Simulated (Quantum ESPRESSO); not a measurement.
# Band-structure run of GaAs (part 1 of 2)

The run: band-structure run of GaAs (F-43m, 2 atoms in the cell). Method and program: Kohn-Sham DFT of a periodic cell, PBE, PseudoDojo 0.4.1 SR PBE standard, no spin polarisation (Quantum ESPRESSO 7.5).

The structure derives from an entry of the Crystallography Open Database.

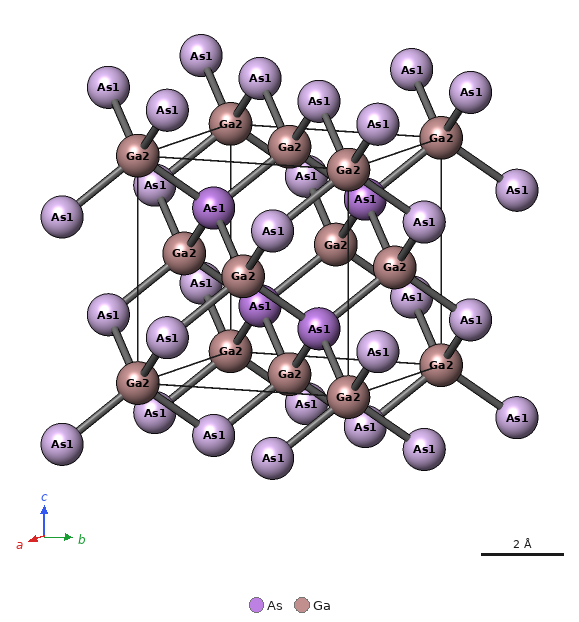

Fig. 1: The input geometry (ball-and-stick view of the cell 4 times as large as that of the calculation, set on its symmetry axes, seen slightly off an axis; neighbours outside the cell are drawn fainter; atoms are numbered from 1 in the order of the input).

Input file
```
&CONTROL
  calculation = 'scf'
  prefix = 'pwscf'
  outdir = './tmp'
  pseudo_dir = './pseudo'
  tprnfor = .true.
  tstress = .true.
  disk_io = 'low'
/
&SYSTEM
  ibrav = 0
  nat = 2
  ntyp = 2
  ecutwfc = 84
  nbnd = 21
  occupations = 'smearing'
  smearing = 'fd'
  degauss = 0.00367493
/
&ELECTRONS
  conv_thr = 4d-10
  electron_maxstep = 120
  mixing_beta = 0.5
/
ATOMIC_SPECIES
As    74.9216 As.upf
Ga    69.7230 Ga.upf
CELL_PARAMETERS angstrom
   0.0000000000    2.8268500000    2.8268500000
   2.8268500000    0.0000000000    2.8268500000
   2.8268500000    2.8268500000    0.0000000000
ATOMIC_POSITIONS angstrom
As     4.2402750000    4.2402750000    4.2402750000
Ga     0.0000000000    0.0000000000    0.0000000000
K_POINTS automatic
8 8 8 0 0 0
```

File pp_density.in
```
&INPUTPP
  prefix = 'pwscf'
  outdir = './tmp'
  filplot = 'density.dat'
  plot_num = 0
/
&PLOT
  nfile = 1
  filepp(1) = 'density.dat'
  iflag = 3
  output_format = 6
  fileout = 'density.cube'
/
```

File pp_potential.in
```
&INPUTPP
  prefix = 'pwscf'
  outdir = './tmp'
  filplot = 'potential.dat'
  plot_num = 11
/
&PLOT
  nfile = 1
  filepp(1) = 'potential.dat'
  iflag = 3
  output_format = 6
  fileout = 'potential.cube'
/
```

File pp_elf.in
```
&INPUTPP
  prefix = 'pwscf'
  outdir = './tmp'
  filplot = 'elf.dat'
  plot_num = 8
/
&PLOT
  nfile = 1
  filepp(1) = 'elf.dat'
  iflag = 3
  output_format = 6
  fileout = 'elf.cube'
/
```

File bands.in
```
&CONTROL
  calculation = 'bands'
  prefix = 'pwscf'
  outdir = './tmp'
  pseudo_dir = './pseudo'
  disk_io = 'low'
  verbosity = 'high'
/
&SYSTEM
  ibrav = 0
  nat = 2
  ntyp = 2
  ecutwfc = 84
  nbnd = 21
  occupations = 'smearing'
  smearing = 'fd'
  degauss = 0.00367493
/
&ELECTRONS
  conv_thr = 1d-08
  electron_maxstep = 120
  mixing_beta = 0.5
  diago_full_acc = .true.
/
ATOMIC_SPECIES
As    74.9216 As.upf
Ga    69.7230 Ga.upf
CELL_PARAMETERS angstrom
   0.0000000000    2.8268500000    2.8268500000
   2.8268500000    0.0000000000    2.8268500000
   2.8268500000    2.8268500000    0.0000000000
ATOMIC_POSITIONS angstrom
As     4.2402750000    4.2402750000    4.2402750000
Ga     0.0000000000    0.0000000000    0.0000000000
K_POINTS crystal
60
 0.0000000000  0.0000000000  0.0000000000 1
 0.0625000000  0.0000000000  0.0625000000 1
 0.1250000000  0.0000000000  0.1250000000 1
 0.1875000000  0.0000000000  0.1875000000 1
 0.2500000000  0.0000000000  0.2500000000 1
 0.3125000000  0.0000000000  0.3125000000 1
 0.3750000000  0.0000000000  0.3750000000 1
 0.4375000000  0.0000000000  0.4375000000 1
 0.5000000000  0.0000000000  0.5000000000 1
 0.5000000000  0.0625000000  0.5625000000 1
 0.5000000000  0.1250000000  0.6250000000 1
 0.5000000000  0.1875000000  0.6875000000 1
 0.5000000000  0.2500000000  0.7500000000 1
 0.4375000000  0.3125000000  0.7500000000 1
 0.3750000000  0.3750000000  0.7500000000 1
 0.3375000000  0.3375000000  0.6750000000 1
 0.3000000000  0.3000000000  0.6000000000 1
 0.2625000000  0.2625000000  0.5250000000 1
 0.2250000000  0.2250000000  0.4500000000 1
 0.1875000000  0.1875000000  0.3750000000 1
 0.1500000000  0.1500000000  0.3000000000 1
 0.1125000000  0.1125000000  0.2250000000 1
 0.0750000000  0.0750000000  0.1500000000 1
 0.0375000000  0.0375000000  0.0750000000 1
 0.0000000000  0.0000000000  0.0000000000 1
 0.0625000000  0.0625000000  0.0625000000 1
 0.1250000000  0.1250000000  0.1250000000 1
 0.1875000000  0.1875000000  0.1875000000 1
 0.2500000000  0.2500000000  0.2500000000 1
 0.3125000000  0.3125000000  0.3125000000 1
 0.3750000000  0.3750000000  0.3750000000 1
 0.4375000000  0.4375000000  0.4375000000 1
 0.5000000000  0.5000000000  0.5000000000 1
 0.5250000000  0.4500000000  0.5250000000 1
 0.5500000000  0.4000000000  0.5500000000 1
 0.5750000000  0.3500000000  0.5750000000 1
 0.6000000000  0.3000000000  0.6000000000 1
 0.6250000000  0.2500000000  0.6250000000 1
 0.5833333333  0.2500000000  0.6666666667 1
 0.5416666667  0.2500000000  0.7083333333 1
 0.5000000000  0.2500000000  0.7500000000 1
 0.5000000000  0.2857142857  0.7142857143 1
 0.5000000000  0.3214285714  0.6785714286 1
 0.5000000000  0.3571428571  0.6428571429 1
 0.5000000000  0.3928571429  0.6071428571 1
 0.5000000000  0.4285714286  0.5714285714 1
 0.5000000000  0.4642857143  0.5357142857 1
 0.5000000000  0.5000000000  0.5000000000 1
 0.4821428571  0.4821428571  0.5357142857 1
 0.4642857143  0.4642857143  0.5714285714 1
 0.4464285714  0.4464285714  0.6071428571 1
 0.4285714286  0.4285714286  0.6428571429 1
 0.4107142857  0.4107142857  0.6785714286 1
 0.3928571429  0.3928571429  0.7142857143 1
 0.3750000000  0.3750000000  0.7500000000 1
 0.6250000000  0.2500000000  0.6250000000 1
 0.5937500000  0.1875000000  0.5937500000 1
 0.5625000000  0.1250000000  0.5625000000 1
 0.5312500000  0.0625000000  0.5312500000 1
 0.5000000000  0.0000000000  0.5000000000 1
```

Hardware: 1 thread of Arm Neoverse V2, 24 GiB of memory available, shared host.

Launch command:
```bash
OMP_NUM_THREADS=1 pw.x -in pw.in > pw.out
OMP_NUM_THREADS=1 pp.x -in pp_density.in > pp_density.out
OMP_NUM_THREADS=1 pp.x -in pp_potential.in > pp_potential.out
OMP_NUM_THREADS=1 pp.x -in pp_elf.in > pp_elf.out
OMP_NUM_THREADS=1 pw.x -in bands.in > bands.out
```

The program's output
```
This program is part of the open-source Quantum ESPRESSO suite
     for quantum simulation of materials; please cite
         "P. Giannozzi et al., J. Phys.:Condens. Matter 21 395502 (2009);
         "P. Giannozzi et al., J. Phys.:Condens. Matter 29 465901 (2017);
         "P. Giannozzi et al., J. Chem. Phys. 152 154105 (2020);
          URL
     in publications or presentations arising from this work. More details at

     Message from routine setup:
     using ibrav=0 with symmetry is DISCOURAGED, use correct ibrav instead

     G-vector sticks info
     --------------------
     sticks:   dense  smooth     PW     G-vecs:    dense   smooth      PW
     Sum        1333    1333    379                31775    31775    5029

     Using Slab Decomposition

     bravais-lattice index     =            0
     lattice parameter (alat)  =       7.5547  a.u.
     unit-cell volume          =     304.8842 (a.u.)^3
     number of atoms/cell      =            2
     number of atomic types    =            2
     number of electrons       =        28.00
     number of Kohn-Sham states=           21
     kinetic-energy cutoff     =      84.0000  Ry
     charge density cutoff     =     336.0000  Ry
     scf convergence threshold =      4.0E-10
     mixing beta               =       0.5000
     number of iterations used =            8  plain     mixing
     Exchange-correlation= PBE
                           (   1   4   3   4   0   0   0)

     celldm(1)=   7.554690  celldm(2)=   0.000000  celldm(3)=   0.000000
     celldm(4)=   0.000000  celldm(5)=   0.000000  celldm(6)=   0.000000

     crystal axes: (cart. coord. in units of alat)
               a(1) = (   0.000000   0.707107   0.707107 )
               a(2) = (   0.707107   0.000000   0.707107 )
               a(3) = (   0.707107   0.707107   0.000000 )

     reciprocal axes: (cart. coord. in units 2 pi/alat)
               b(1) = ( -0.707107  0.707107  0.707107 )
               b(2) = (  0.707107 -0.707107  0.707107 )
               b(3) = (  0.707107  0.707107 -0.707107 )

     PseudoPot. # 1 for As read from file:
     As.upf
     Pseudo is Norm-conserving + core correction, Zval = 15.0
     Generated using ONCVPSP code by D. R. Hamann
     Using radial grid of 1358 points,  6 beta functions with:
                l(1) =   0
                l(2) =   0
                l(3) =   1
                l(4) =   1
                l(5) =   2
                l(6) =   2

     PseudoPot. # 2 for Ga read from file:
     Ga.upf
     Pseudo is Norm-conserving + core correction, Zval = 13.0
     Generated using ONCVPSP code by D. R. Hamann
     Using radial grid of 1902 points,  6 beta functions with:
                l(1) =   0
                l(2) =   0
                l(3) =   1
                l(4) =   1
                l(5) =   2
                l(6) =   2

     atomic species   valence    mass     pseudopotential
     As               15.00    74.92160     As( 1.00)
     Ga               13.00    69.72300     Ga( 1.00)

     24 Sym. Ops. (no inversion) found

   Cartesian axes

     site n.     atom                  positions (alat units)
         1        As     tau(   1) = (   1.0606602   1.0606602   1.0606602  )
         2        Ga     tau(   2) = (   0.0000000   0.0000000   0.0000000  )

     number of k points=    29  Fermi-Dirac smearing, width (Ry)=  0.0037
                       cart. coord. in units 2pi/alat
        k(    1) = (   0.0000000   0.0000000   0.0000000), wk =   0.0039062
        k(    2) = (   0.0883883   0.0883883  -0.0883883), wk =   0.0312500
        k(    3) = (   0.1767767   0.1767767  -0.1767767), wk =   0.0312500
        k(    4) = (   0.2651650   0.2651650  -0.2651650), wk =   0.0312500
        k(    5) = (  -0.3535534  -0.3535534   0.3535534), wk =   0.0156250
        k(    6) = (   0.1767767   0.0000000   0.0000000), wk =   0.0234375
        k(    7) = (   0.2651650   0.0883883  -0.0883883), wk =   0.0937500
        k(    8) = (   0.3535534   0.1767767  -0.1767767), wk =   0.0937500
        k(    9) = (  -0.2651650  -0.4419417   0.4419417), wk =   0.0937500
        k(   10) = (  -0.1767767  -0.3535534   0.3535534), wk =   0.0937500
        k(   11) = (  -0.0883883  -0.2651650   0.2651650), wk =   0.0937500
        k(   12) = (   0.0000000  -0.1767767   0.1767767), wk =   0.0468750
        k(   13) = (   0.3535534   0.0000000   0.0000000), wk =   0.0234375
        k(   14) = (   0.4419417   0.0883883  -0.0883883), wk =   0.0937500
        k(   15) = (  -0.1767767  -0.5303301   0.5303301), wk =   0.0937500
        k(   16) = (  -0.0883883  -0.4419417   0.4419417), wk =   0.0937500
        k(   17) = (   0.0000000  -0.3535534   0.3535534), wk =   0.0468750
        k(   18) = (   0.5303301  -0.0000000   0.0000000), wk =   0.0234375
        k(   19) = (  -0.0883883  -0.6187184   0.6187184), wk =   0.0937500
        k(   20) = (   0.0000000  -0.5303301   0.5303301), wk =   0.0468750
        k(   21) = (  -0.7071068   0.0000000   0.0000000), wk =   0.0117188
        k(   22) = (   0.3535534   0.1767767   0.0000000), wk =   0.0937500
        k(   23) = (  -0.2651650  -0.4419417   0.6187184), wk =   0.1875000
        k(   24) = (  -0.1767767  -0.3535534   0.5303301), wk =   0.0937500
        k(   25) = (  -0.1767767  -0.5303301   0.7071068), wk =   0.0937500
        k(   26) = (  -0.0883883  -0.4419417   0.6187184), wk =   0.1875000
        k(   27) = (   0.0000000  -0.3535534   0.5303301), wk =   0.0937500
        k(   28) = (  -0.7071068   0.1767767  -0.0000000), wk =   0.0468750
        k(   29) = (  -0.7071068   0.3535534   0.0000000), wk =   0.0234375

     Dense  grid:    31775 G-vectors     FFT dimensions: (  45,  45,  45)

     Initial potential from superposition of free atoms

     starting charge      27.9971, renormalised to      28.0000
     Starting wfcs are   18 randomized atomic wfcs +    3 random wfcs

     Self-consistent Calculation

     iteration #  1     ecut=    84.00 Ry     beta= 0.50
     Davidson diagonalization with overlap
     ethr =  1.00E-02,  avg # of iterations =  5.3

     Threshold (ethr) on eigenvalues was too large:
     Diagonalizing with lowered threshold

     Davidson diagonalization with overlap
     ethr =  1.72E-04,  avg # of iterations =  3.2

     total energy              =    -365.12280443 Ry
     estimated scf accuracy    <       0.04829583 Ry

     iteration #  2     ecut=    84.00 Ry     beta= 0.50
     Davidson diagonalization with overlap
     ethr =  1.72E-04,  avg # of iterations =  2.0

     total energy              =    -365.12865690 Ry
     estimated scf accuracy    <       0.00558330 Ry

     iteration #  3     ecut=    84.00 Ry     beta= 0.50
     Davidson diagonalization with overlap
     ethr =  1.99E-05,  avg # of iterations =  2.9

     total energy              =    -365.12892041 Ry
     estimated scf accuracy    <       0.00091144 Ry

     iteration #  4     ecut=    84.00 Ry     beta= 0.50
     Davidson diagonalization with overlap
     ethr =  3.26E-06,  avg # of iterations =  3.4

     total energy              =    -365.12896933 Ry
     estimated scf accuracy    <       0.00001795 Ry

     iteration #  5     ecut=    84.00 Ry     beta= 0.50
     Davidson diagonalization with overlap
     ethr =  6.41E-08,  avg # of iterations =  2.2

     total energy              =    -365.12897271 Ry
     estimated scf accuracy    <       0.00000096 Ry

     iteration #  6     ecut=    84.00 Ry     beta= 0.50
     Davidson diagonalization with overlap
     ethr =  3.44E-09,  avg # of iterations =  2.1

     total energy              =    -365.12897293 Ry
     estimated scf accuracy    <       0.00000007 Ry

     iteration #  7     ecut=    84.00 Ry     beta= 0.50
     Davidson diagonalization with overlap
     ethr =  2.57E-10,  avg # of iterations =  2.1

     total energy              =    -365.12897296 Ry
     estimated scf accuracy    <          4.9E-09 Ry

     iteration #  8     ecut=    84.00 Ry     beta= 0.50
     Davidson diagonalization with overlap
     ethr =  1.73E-11,  avg # of iterations =  2.0

     total energy              =    -365.12897296 Ry
     estimated scf accuracy    <          7.6E-10 Ry

     iteration #  9     ecut=    84.00 Ry     beta= 0.50
     Davidson diagonalization with overlap
     ethr =  2.72E-12,  avg # of iterations =  2.1

     End of self-consistent calculation

          k = 0.0000 0.0000 0.0000 (  3839 PWs)   bands (ev):

   -26.4128 -26.4128 -26.4128 -26.4033 -26.4033  -6.0131  -6.0131  -6.0131
    -5.9357  -5.9357  -3.9264   8.8004   8.8004   8.8004   9.3161  12.5444
    12.5444  12.5444  16.4060  18.9669  18.9670

          k = 0.0884 0.0884-0.0884 (  3927 PWs)   bands (ev):

   -26.4128 -26.4127 -26.4127 -26.4033 -26.4033  -6.0266  -6.0096  -6.0096
    -5.9359  -5.9359  -3.7441   6.8386   8.5650   8.5650  10.3933  12.8918
    12.8918  13.0029  17.3432  18.1026  18.1026

          k = 0.1768 0.1768-0.1768 (  3951 PWs)   bands (ev):

   -26.4127 -26.4124 -26.4124 -26.4032 -26.4032  -6.0561  -6.0019  -6.0019
    -5.9354  -5.9354  -3.2351   4.6652   8.1239   8.1239  10.2550  13.4096
    13.4096  14.7594  17.7862  17.8598  17.8598

          k = 0.2652 0.2652-0.2652 (  3933 PWs)   bands (ev):

   -26.4126 -26.4121 -26.4121 -26.4031 -26.4031  -6.0825  -5.9958  -5.9958
    -5.9333  -5.9333  -2.5537   2.9199   7.7835   7.7835   9.9285  13.4993
    13.4993  16.4522  17.7948  19.0320  19.0320

          k =-0.3536-0.3536 0.3536 (  3996 PWs)   bands (ev):
```

The PBE band structure behind this (2 atoms in its input) took 75 s (wall time) on one thread of Arm Neoverse V2. The machine was shared with other jobs, which can slow a run.
